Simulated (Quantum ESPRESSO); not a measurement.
## Single-point calculation of PtTe (part 1 of 3)

System: PtTe (R-3m, 4 atoms in the cell).
Method: Kohn-Sham DFT of a periodic cell, LDA, GBRV 1.5 LDA, no spin polarisation (Quantum ESPRESSO 7.5).

The structure derives from an entry of the Crystallography Open Database. The volume is scaled by 0.94.

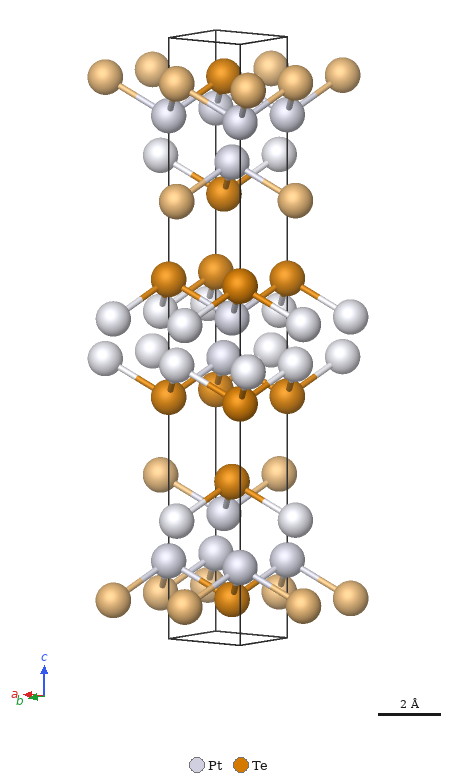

The input geometry (ball-and-stick view of the cell 3 times as large as that of the calculation, set on its symmetry axes, seen at an oblique angle; neighbours outside the cell are drawn fainter). An atom can appear more than once, as a periodic image.

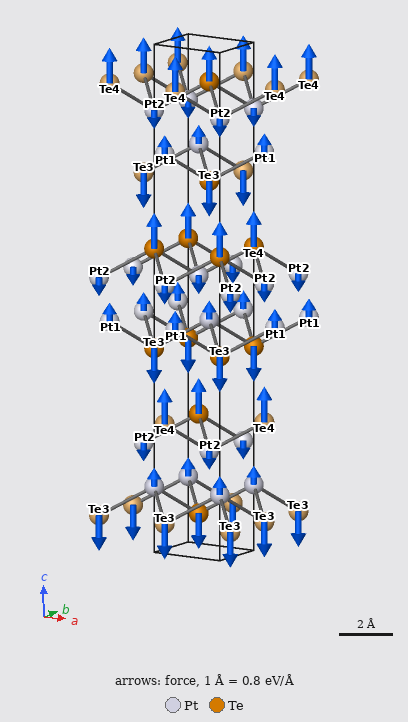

Forces on the atoms as blue arrows (ball-and-stick view of the cell 3 times as large as that of the calculation, set on its symmetry axes, seen slightly off an axis; neighbours outside the cell are drawn fainter; atoms are numbered from 1 in the order of the input). The largest act on Te3, Te4 (1.10 eV/Å); Pt1, Pt2 (0.58 eV/Å). The geometry is not a stationary point of this energy.

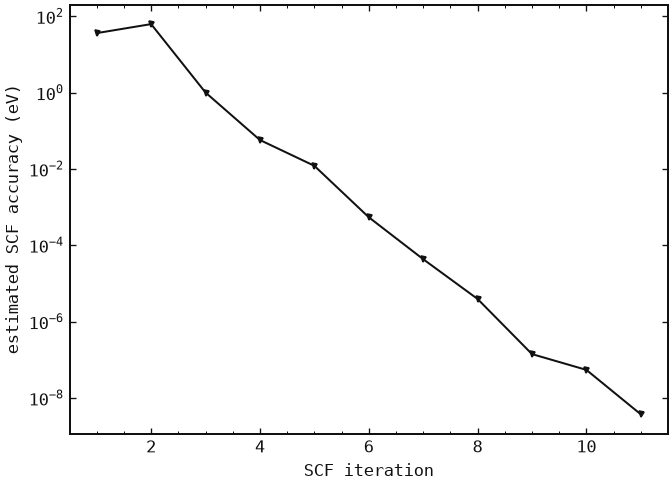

Convergence of the self-consistent field: estimated SCF accuracy against the iteration. The field takes 11 iterations in all.

The input and output of the run follow.

Input
```
&CONTROL
  calculation = 'scf'
  prefix = 'pwscf'
  outdir = './tmp'
  pseudo_dir = './pseudo'
  tprnfor = .true.
  tstress = .true.
  disk_io = 'nowf'
/
&SYSTEM
  ibrav = 0
  nat = 4
  ntyp = 2
  ecutwfc = 45
  ecutrho = 360
  nbnd = 31
  occupations = 'smearing'
  smearing = 'fd'
  degauss = 0.00367493
/
&ELECTRONS
  conv_thr = 8d-10
  electron_maxstep = 120
  mixing_beta = 0.5
/
ATOMIC_SPECIES
Pt   195.0840 pt_lda_v1.4.uspp.F.UPF
Te   127.6000 te_lda_v1.uspp.F.UPF
CELL_PARAMETERS angstrom
   1.9411146507    1.1207030661    6.5250558655
  -1.9411146507    1.1207030661    6.5250558655
   0.0000000000   -2.2414061323    6.5250558655
ATOMIC_POSITIONS crystal
Pt     0.1296666667    0.1296666667    0.1296666667
Pt     0.8703333333    0.8703333333    0.8703333333
Te     0.4020000000    0.4020000000    0.4020000000
Te     0.5980000000    0.5980000000    0.5980000000
K_POINTS automatic
8 8 8 0 0 0
```

Launch command:
```bash
OMP_NUM_THREADS=1 mpirun -n 2 pw.x -nk 2 -in pw.in > pw.out
```

Log
```
This program is part of the open-source Quantum ESPRESSO suite
     for quantum simulation of materials; please cite
         "P. Giannozzi et al., J. Phys.:Condens. Matter 21 395502 (2009);
         "P. Giannozzi et al., J. Phys.:Condens. Matter 29 465901 (2017);
         "P. Giannozzi et al., J. Chem. Phys. 152 154105 (2020);
          URL
     in publications or presentations arising from this work. More details at

     Message from routine setup:
     using ibrav=0 with symmetry is DISCOURAGED, use correct ibrav instead

     K-points division:     npool     =       2
     Subspace diagonalization in iterative solution of the eigenvalue problem:
     a serial algorithm will be used

     G-vector sticks info
     --------------------
     sticks:   dense  smooth     PW     G-vecs:    dense   smooth      PW
     Sum        2641    1311    415                66327    23459    4211

     Using Slab Decomposition

     bravais-lattice index     =            0
     lattice parameter (alat)  =      13.0378  a.u.
     unit-cell volume          =     574.7432 (a.u.)^3
     number of atoms/cell      =            4
     number of atomic types    =            2
     number of electrons       =        44.00
     number of Kohn-Sham states=           31
     kinetic-energy cutoff     =      45.0000  Ry
     charge density cutoff     =     360.0000  Ry
     scf convergence threshold =      8.0E-10
     mixing beta               =       0.5000
     number of iterations used =            8  plain     mixing
     Exchange-correlation= SLA  PZ   NOGX NOGC
                           (   1   1   0   0   0   0   0)

     celldm(1)=  13.037776  celldm(2)=   0.000000  celldm(3)=   0.000000
     celldm(4)=   0.000000  celldm(5)=   0.000000  celldm(6)=   0.000000

     crystal axes: (cart. coord. in units of alat)
               a(1) = (   0.281350   0.162437   0.945757 )
               a(2) = (  -0.281350   0.162437   0.945757 )
               a(3) = (   0.000000  -0.324875   0.945757 )

     reciprocal axes: (cart. coord. in units 2 pi/alat)
               b(1) = (  1.777147  1.026037  0.352451 )
               b(2) = ( -1.777147  1.026037  0.352451 )
               b(3) = (  0.000000 -2.052073  0.352451 )

     PseudoPot. # 1 for Pt read from file:
     pt_lda_v1.4.uspp.F.UPF
     Pseudo is Ultrasoft + core correction, Zval = 16.0
     Generated by new atomic code, or converted to UPF format
     Using radial grid of  985 points,  6 beta functions with:
                l(1) =   0
                l(2) =   0
                l(3) =   1
                l(4) =   1
                l(5) =   2
                l(6) =   2
     Q(r) pseudized with  8 coefficients,  rinner =    1.300   1.300   1.300
                                                       1.300   1.300

     PseudoPot. # 2 for Te read from file:
     te_lda_v1.uspp.F.UPF
     Pseudo is Ultrasoft + core correction, Zval =  6.0
     Generated by new atomic code, or converted to UPF format
     Using radial grid of  891 points,  5 beta functions with:
                l(1) =   0
                l(2) =   0
                l(3) =   1
                l(4) =   1
                l(5) =   2
     Q(r) pseudized with  6 coefficients,  rinner =    1.800   1.800   1.800
                                                       1.800   1.800

     atomic species   valence    mass     pseudopotential
     Pt               16.00   195.08400     Pt( 1.00)
     Te                6.00   127.60000     Te( 1.00)

     12 Sym. Ops., with inversion, found

   Cartesian axes

     site n.     atom                  positions (alat units)
         1        Pt     tau(   1) = (   0.0000000  -0.0000000   0.3678995  )
         2        Pt     tau(   2) = (   0.0000000  -0.0000000   2.4693717  )
         3        Te     tau(   3) = (   0.0000000  -0.0000000   1.1405830  )
         4        Te     tau(   4) = (  -0.0000000  -0.0000000   1.6966882  )

     number of k points=    65  Fermi-Dirac smearing, width (Ry)=  0.0037
                       cart. coord. in units 2pi/alat
        k(    1) = (   0.0000000   0.0000000   0.0000000), wk =   0.0039062
        k(    2) = (   0.0000000  -0.2565091   0.0440564), wk =   0.0234375
        k(    3) = (   0.0000000  -0.5130183   0.0881128), wk =   0.0234375
        k(    4) = (   0.0000000  -0.7695274   0.1321692), wk =   0.0234375
        k(    5) = (   0.0000000   1.0260365  -0.1762257), wk =   0.0117188
        k(    6) = (  -0.2221434  -0.1282546   0.0881128), wk =   0.0234375
        k(    7) = (  -0.2221434  -0.3847637   0.1321692), wk =   0.0468750
        k(    8) = (  -0.2221434  -0.6412728   0.1762257), wk =   0.0468750
        k(    9) = (  -0.2221434   1.1542911  -0.1321692), wk =   0.0468750
        k(   10) = (  -0.2221434   0.8977820  -0.0881128), wk =   0.0468750
        k(   11) = (  -0.2221434   0.6412728  -0.0440564), wk =   0.0468750
        k(   12) = (  -0.2221434   0.3847637   0.0000000), wk =   0.0234375
        k(   13) = (  -0.4442869  -0.2565091   0.1762257), wk =   0.0234375
        k(   14) = (  -0.4442869  -0.5130183   0.2202821), wk =   0.0468750
        k(   15) = (  -0.4442869   1.2825457  -0.0881128), wk =   0.0468750
        k(   16) = (  -0.4442869   1.0260365  -0.0440564), wk =   0.0468750
        k(   17) = (  -0.4442869   0.7695274   0.0000000), wk =   0.0234375
        k(   18) = (  -0.6664303  -0.3847637   0.2643385), wk =   0.0234375
        k(   19) = (  -0.6664303   1.4108003  -0.0440564), wk =   0.0468750
        k(   20) = (  -0.6664303   1.1542911   0.0000000), wk =   0.0234375
        k(   21) = (   0.8885737   0.5130183  -0.3524513), wk =   0.0117188
        k(   22) = (   0.0000000   0.0000000   0.1321692), wk =   0.0078125
        k(   23) = (   0.0000000  -0.2565091   0.1762257), wk =   0.0234375
        k(   24) = (   0.0000000  -0.5130183   0.2202821), wk =   0.0234375
        k(   25) = (   0.0000000   1.2825457  -0.0881128), wk =   0.0234375
        k(   26) = (   0.0000000   1.0260365  -0.0440564), wk =   0.0234375
        k(   27) = (   0.0000000   0.7695274   0.0000000), wk =   0.0234375
        k(   28) = (   0.0000000   0.5130183   0.0440564), wk =   0.0234375
        k(   29) = (  -0.2221434  -0.1282546   0.2202821), wk =   0.0234375
        k(   30) = (  -0.2221434  -0.3847637   0.2643385), wk =   0.0468750
        k(   31) = (  -0.2221434   1.4108003  -0.0440564), wk =   0.0468750
        k(   32) = (  -0.2221434   1.1542911   0.0000000), wk =   0.0468750
        k(   33) = (  -0.2221434   0.8977820   0.0440564), wk =   0.0468750
        k(   34) = (  -0.2221434   0.6412728   0.0881128), wk =   0.0468750
        k(   35) = (  -0.4442869  -0.2565091   0.3083949), wk =   0.0234375
        k(   36) = (  -0.4442869   1.5390548   0.0000000), wk =   0.0468750
        k(   37) = (  -0.4442869   1.2825457   0.0440564), wk =   0.0468750
        k(   38) = (  -0.4442869   1.0260365   0.0881128), wk =   0.0468750
        k(   39) = (  -0.4442869   0.7695274   0.1321692), wk =   0.0468750
        k(   40) = (   1.1107171   0.6412728  -0.3083949), wk =   0.0234375
        k(   41) = (   1.1107171   0.3847637  -0.2643385), wk =   0.0468750
        k(   42) = (   1.1107171   0.1282546  -0.2202821), wk =   0.0468750
        k(   43) = (   1.1107171  -0.1282546  -0.1762257), wk =   0.0234375
        k(   44) = (   0.8885737   0.5130183  -0.2202821), wk =   0.0234375
        k(   45) = (   0.8885737   0.2565091  -0.1762257), wk =   0.0468750
        k(   46) = (   0.6664303   0.3847637  -0.1321692), wk =   0.0234375
        k(   47) = (   0.0000000   0.0000000   0.2643385), wk =   0.0078125
        k(   48) = (   0.0000000  -0.2565091   0.3083949), wk =   0.0234375
        k(   49) = (   0.0000000   1.5390548   0.0000000), wk =   0.0234375
        k(   50) = (   0.0000000   1.2825457   0.0440564), wk =   0.0234375
        k(   51) = (   0.0000000   1.0260365   0.0881128), wk =   0.0234375
        k(   52) = (  -0.2221434  -0.1282546   0.3524513), wk =   0.0234375
        k(   53) = (  -0.2221434   1.6673094   0.0440564), wk =   0.0468750
        k(   54) = (  -0.2221434   1.4108003   0.0881128), wk =   0.0468750
        k(   55) = (  -0.2221434   1.1542911   0.1321692), wk =   0.0468750
        k(   56) = (   1.3328606   0.7695274  -0.2643385), wk =   0.0234375
        k(   57) = (   1.3328606   0.5130183  -0.2202821), wk =   0.0468750
        k(   58) = (   1.3328606   0.2565091  -0.1762257), wk =   0.0234375
        k(   59) = (   1.1107171   0.6412728  -0.1762257), wk =   0.0234375
        k(   60) = (   0.0000000   0.0000000   0.3965077), wk =   0.0078125
        k(   61) = (   0.0000000   1.7955640   0.0881128), wk =   0.0234375
        k(   62) = (   0.0000000   1.5390548   0.1321692), wk =   0.0234375
        k(   63) = (   1.5550040   0.8977820  -0.2202821), wk =   0.0234375
        k(   64) = (   1.5550040   0.6412728  -0.1762257), wk =   0.0234375
        k(   65) = (   0.0000000   0.0000000  -0.5286770), wk =   0.0039062

     Dense  grid:    66327 G-vectors     FFT dimensions: (  80,  80,  80)

     Smooth grid:    23459 G-vectors     FFT dimensions: (  60,  60,  60)

     Initial potential from superposition of free atoms

     starting charge      42.9996, renormalised to      44.0000

     negative rho (up, down):  3.687E-01 0.000E+00
     Starting wfcs are   32 randomized atomic wfcs

     Self-consistent Calculation

     iteration #  1     ecut=    45.00 Ry     beta= 0.50
     Davidson diagonalization with overlap
     ethr =  1.00E-02,  avg # of iterations =  6.2

     negative rho (up, down):  3.415E-01 0.000E+00

     total energy              =    -473.59692561 Ry
     estimated scf accuracy    <       2.64188832 Ry

     iteration #  2     ecut=    45.00 Ry     beta= 0.50
     Davidson diagonalization with overlap
     ethr =  6.00E-03,  avg # of iterations =  2.0

     negative rho (up, down):  3.463E-01 0.000E+00

     total energy              =    -474.03135324 Ry
     estimated scf accuracy    <       4.57124823 Ry

     iteration #  3     ecut=    45.00 Ry     beta= 0.50
     Davidson diagonalization with overlap
     ethr =  6.00E-03,  avg # of iterations =  2.0

     negative rho (up, down):  3.451E-01 0.000E+00

     total energy              =    -474.75235841 Ry
     estimated scf accuracy    <       0.07642983 Ry

     iteration #  4     ecut=    45.00 Ry     beta= 0.50
     Davidson diagonalization with overlap
     ethr =  1.74E-04,  avg # of iterations =  2.4

     negative rho (up, down):  3.432E-01 0.000E+00

     total energy              =    -474.76595616 Ry
     estimated scf accuracy    <       0.00417827 Ry

     iteration #  5     ecut=    45.00 Ry     beta= 0.50
     Davidson diagonalization with overlap
     ethr =  9.50E-06,  avg # of iterations =  5.4

     negative rho (up, down):  3.429E-01 0.000E+00

     total energy              =    -474.76658399 Ry
     estimated scf accuracy    <       0.00089554 Ry

     iteration #  6     ecut=    45.00 Ry     beta= 0.50
     Davidson diagonalization with overlap
     ethr =  2.04E-06,  avg # of iterations =  2.4

     negative rho (up, down):  3.429E-01 0.000E+00

     total energy              =    -474.76676971 Ry
     estimated scf accuracy    <       0.00003966 Ry

     iteration #  7     ecut=    45.00 Ry     beta= 0.50
     Davidson diagonalization with overlap
     ethr =  9.01E-08,  avg # of iterations =  2.0

     negative rho (up, down):  3.430E-01 0.000E+00

     total energy              =    -474.76677350 Ry
     estimated scf accuracy    <       0.00000319 Ry

     iteration #  8     ecut=    45.00 Ry     beta= 0.50
     Davidson diagonalization with overlap
     ethr =  7.25E-09,  avg # of iterations =  3.0

     negative rho (up, down):  3.430E-01 0.000E+00

     total energy              =    -474.76677491 Ry
     estimated scf accuracy    <       0.00000029 Ry

     iteration #  9     ecut=    45.00 Ry     beta= 0.50
     Davidson diagonalization with overlap
     ethr =  6.56E-10,  avg # of iterations =  3.5

     negative rho (up, down):  3.430E-01 0.000E+00

     total energy              =    -474.76677501 Ry
     estimated scf accuracy    <       0.00000001 Ry

     iteration # 10     ecut=    45.00 Ry     beta= 0.50
     Davidson diagonalization with overlap
     ethr =  2.92E-11,  avg # of iterations =  3.2

     negative rho (up, down):  3.430E-01 0.000E+00

     total energy              =    -474.76677502 Ry
     estimated scf accuracy    <          4.0E-09 Ry

     iteration # 11     ecut=    45.00 Ry     beta= 0.50
     Davidson diagonalization with overlap
     ethr =  9.10E-12,  avg # of iterations =  2.0

     negative rho (up, down):  3.430E-01 0.000E+00

     End of self-consistent calculation

          k = 0.0000 0.0000 0.0000 (  2925 PWs)   bands (ev):

   -39.9479 -39.9479 -39.7871 -39.7871 -39.7619 -39.6359  -0.7948   0.9273
     5.8336   7.1244   7.1244   7.8511   7.8511   8.3654   9.8110   9.8110
    10.9653  10.9653  11.2511  13.8542  13.8542  14.1764  14.4870  16.2565
    16.2565  17.7093  19.3029  19.6133  19.6133  21.3553  21.3555

          k = 0.0000-0.2565 0.0441 (  2908 PWs)   bands (ev):

   -39.9510 -39.9489 -39.8140 -39.7845 -39.7359 -39.6358  -0.6172   0.9865
     6.0005   7.1639   7.2115   7.6422   8.0754   8.4332   9.3904   9.5596
    10.9333  10.9965  11.3354  12.5582  13.7574  14.3704  14.9383  15.5692
    15.7719  18.4091  18.9856  19.5648  20.1085  20.3732  21.8940

          k = 0.0000-0.5130 0.0881 (  2922 PWs)   bands (ev):

   -39.9581 -39.9507 -39.8473 -39.7786 -39.7043 -39.6366  -0.1402   1.1567
     6.2896   6.7813   7.3181   7.8299   8.4327   8.6698   9.0992   9.3047
    10.6731  10.8379  11.1443  11.4158  12.5377  13.4655  14.4304  14.9203
    16.6593  17.6811  18.5404  20.0771  21.0485  21.3622  21.5859

          k = 0.0000-0.7695 0.1322 (  2936 PWs)   bands (ev):

   -39.9647 -39.9511 -39.8726 -39.7732 -39.6787 -39.6407   0.4548   1.3369
     6.0954   6.4283   7.5706   8.4244   8.6655   8.7330   9.0954   9.5117
    10.1644  10.5349  10.8153  10.9810  11.2768  12.6292  13.7916  14.5847
    15.9092  17.2145  18.0959  21.3992  21.7423  22.3691  22.7084

          k = 0.0000 1.0260-0.1762 (  2936 PWs)   bands (ev):

   -39.9674 -39.9506 -39.8825 -39.7710 -39.6662 -39.6456   0.7937   1.3593
     6.0350   6.2675   7.7402   8.2932   8.4559   8.7951   9.5795   9.8733
    10.0546  10.3720  10.4253  11.0216  11.0925  11.9559  13.4350  14.5609
    15.1649  17.1573  17.9781  22.1292  22.4086  22.6667  23.1938

          k =-0.2221-0.1283 0.0881 (  2905 PWs)   bands (ev):

   -39.9510 -39.9489 -39.8140 -39.7845 -39.7359 -39.6358  -0.6011   0.9517
     6.0627   7.1832   7.1835   7.6581   8.0581   8.4562   9.3843   9.5233
    10.9412  10.9993  11.3359  12.2583  14.0488  14.6066  15.1543  15.3710
    15.5276  18.2437  18.6381  19.7146  20.3507  20.5112  21.8446

          k =-0.2221-0.3848 0.1322 (  2917 PWs)   bands (ev):

   -39.9572 -39.9490 -39.8392 -39.7801 -39.7123 -39.6361  -0.2592   1.0456
     6.3545   6.9236   7.4250   7.5636   8.3803   8.5094   9.0829   9.3343
    10.8171  10.8567  11.3153  11.5475  13.1159  13.7306  14.0927  15.2242
    16.5831  18.6622  19.3432  19.4627  19.7578  20.4913  21.7270

          k =-0.2221-0.6413 0.1762 (  2933 PWs)   bands (ev):

   -39.9661 -39.9469 -39.8669 -39.7740 -39.6868 -39.6387   0.2827   1.2456
     6.3126   6.5899   7.5618   7.9831   8.3283   8.7927   9.1571   9.5928
    10.2690  10.4806  11.1471  11.2610  11.5863  12.7107  13.0916  15.1434
    16.5022  18.3881  18.7981  20.1599  20.8816  21.2334  21.6820

          k =-0.2221 1.1543-0.1322 (  2929 PWs)   bands (ev):

   -39.9723 -39.9430 -39.8858 -39.7700 -39.6677 -39.6445   0.7692   1.3732
     6.1093   6.4884   7.7466   7.9981   8.3382   8.9373   9.0495  10.0696
    10.2132  10.3320  10.7472  10.9692  11.2581  11.8034  12.5043  14.8331
    15.7112  18.2808  18.5500  20.2071  21.2360  22.8282  23.2906

          k =-0.2221 0.8978-0.0881 (  2934 PWs)   bands (ev):

   -39.9723 -39.9430 -39.8858 -39.7700 -39.6677 -39.6445   0.7476   1.3997
     6.1550   6.4334   7.7800   7.8731   8.4176   8.9810   9.2882   9.8941
    10.1676  10.3450  10.7617  10.8299  11.2313  11.5570  12.6470  15.0828
    15.9568  18.2251  18.5473  20.0458  21.3460  22.3518  23.2446

          k =-0.2221 0.6413-0.0441 (  2928 PWs)   bands (ev):

   -39.9661 -39.9469 -39.8669 -39.7740 -39.6868 -39.6387   0.2410   1.3078
     6.4040   6.5128   7.6009   7.8099   8.3434   9.0384   9.1632   9.3257
    10.3081  10.5085  11.0648  11.1656  11.7332  12.5023  13.1250  15.5228
    17.0657  18.1917  18.7371  19.9339  20.2918  21.5429  21.7804

          k =-0.2221 0.3848 0.0000 (  2912 PWs)   bands (ev):

   -39.9572 -39.9490 -39.8392 -39.7801 -39.7123 -39.6361  -0.2993   1.1208
     6.2514   6.9482   7.4394   7.5366   8.3869   8.5675   9.1296   9.1568
    10.8279  10.8917  11.3053  11.6115  13.2452  13.7840  13.8653  15.6663
    16.2771  18.8918  19.1771  19.4686  19.6677  20.4998  21.6001

          k =-0.4443-0.2565 0.1762 (  2910 PWs)   bands (ev):
```

The LDA single point behind this (4 atoms in its input) took 2.3 min on 2 MPI ranks of Arm Neoverse V2. The host was shared with other jobs, which can slow a run.
